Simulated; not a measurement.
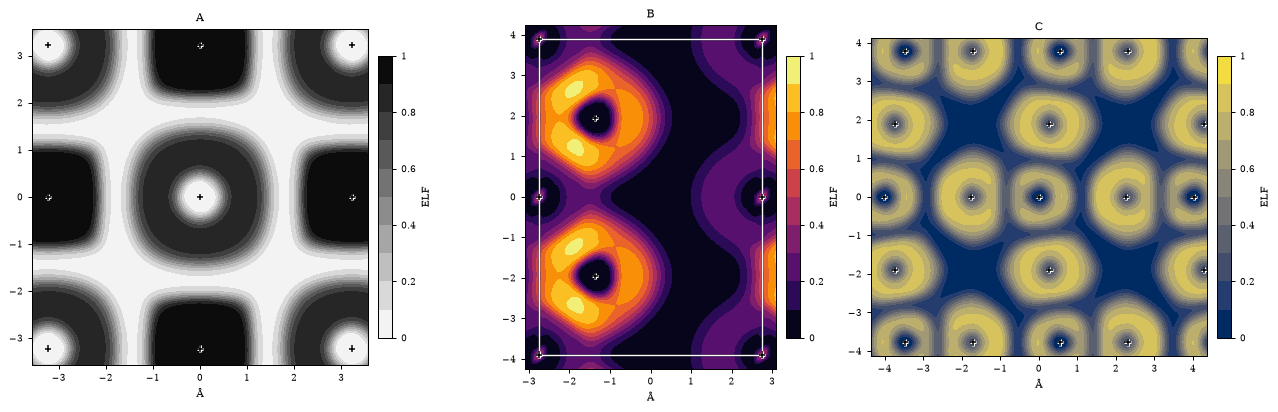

The ELF of 3 systems, each on a plane through atoms (crosses mark nuclei in the plane).

These are results of an electronic-structure code, DFT PBE, scalar-relativistic, plane waves, PAW, not measurements.

System 1: CsH, the (001) plane of the conventional cell. Space group Fm-3m; a generated structure, not necessarily the stable one.

```yaml
crystal:
  lattice:
    - [6.44675, 0.00000, 0.00000]
    - [0.00000, 6.44675, 0.00000]
    - [0.00000, 0.00000, 6.44675]
  atoms:
    - { symbol: Cs, position: [0.00000, 0.00000, 0.00000] }
    - { symbol: Cs, position: [0.50000, 0.50000, 0.00000] }
    - { symbol: Cs, position: [0.50000, 0.00000, 0.50000] }
    - { symbol: Cs, position: [0.00000, 0.50000, 0.50000] }
    - { symbol: H, position: [0.50000, 0.00000, 0.00000] }
    - { symbol: H, position: [0.00000, 0.50000, 0.00000] }
    - { symbol: H, position: [0.00000, 0.00000, 0.50000] }
    - { symbol: H, position: [0.50000, 0.50000, 0.50000] }
```

System 2: GaP, the (110) plane of the conventional cell. Space group F-43m; a generated structure, not necessarily the stable one.

System 3: WO$_{3}$, the (110) plane of the conventional cell. Space group P4/nmm.

```cif
data_structure
_symmetry_space_group_name_H-M 'P 1'
_symmetry_Int_Tables_number 1
_cell_length_a 5.3429
_cell_length_b 5.3429
_cell_length_c 4.0151
_cell_angle_alpha 90.000
_cell_angle_beta 90.000
_cell_angle_gamma 90.000
_cell_volume 114.62
loop_
_atom_site_label
_atom_site_type_symbol
_atom_site_fract_x
_atom_site_fract_y
_atom_site_fract_z
_atom_site_occupancy
W1 W 0.50000 0.00000 0.93131 1
W2 W 0.00000 0.50000 0.06869 1
O1 O 0.25000 0.75000 0.00000 1
O2 O 0.75000 0.75000 0.00000 1
O3 O 0.75000 0.25000 0.00000 1
O4 O 0.25000 0.25000 0.00000 1
O5 O 0.50000 0.00000 0.49504 1
O6 O 0.00000 0.50000 0.50496 1
```

Match each panel to its system.

Panel A is system 1, CsH: the plane holds Cs and H. Cs–H (3.22 Å): the ELF climbs to about 1 towards the hydrogen. Panel B is system 2, GaP: the plane holds Ga and P. Ga–P (2.38 Å): the ELF peaks at about 0.90 in the valence shell of P, 0.9 Å from its nucleus, and is about 0.75 at the midpoint. Panel C is system 3, WO$_{3}$: the plane holds W and O. W–O (1.75 Å): the ELF peaks at about 0.75 in the valence shell of O, 0.5 Å from its nucleus, and drops to about 0.30 between the two atoms.

Wall times: PBE single point (2 atoms), 12 s; PBE cell relaxation (2 runs, 2 to 8 atoms), 7 to 88 s each. They ran on one thread of Arm Neoverse V1. Launch command: `dft run input.yaml --threads 1 --pin off --max-ram 2560MiB --backend cpu --events-out ev --progress --plain --runs-dir out`. Each time covers all that its run computed. The hosts were shared, so the times are rough. The program was a development build.
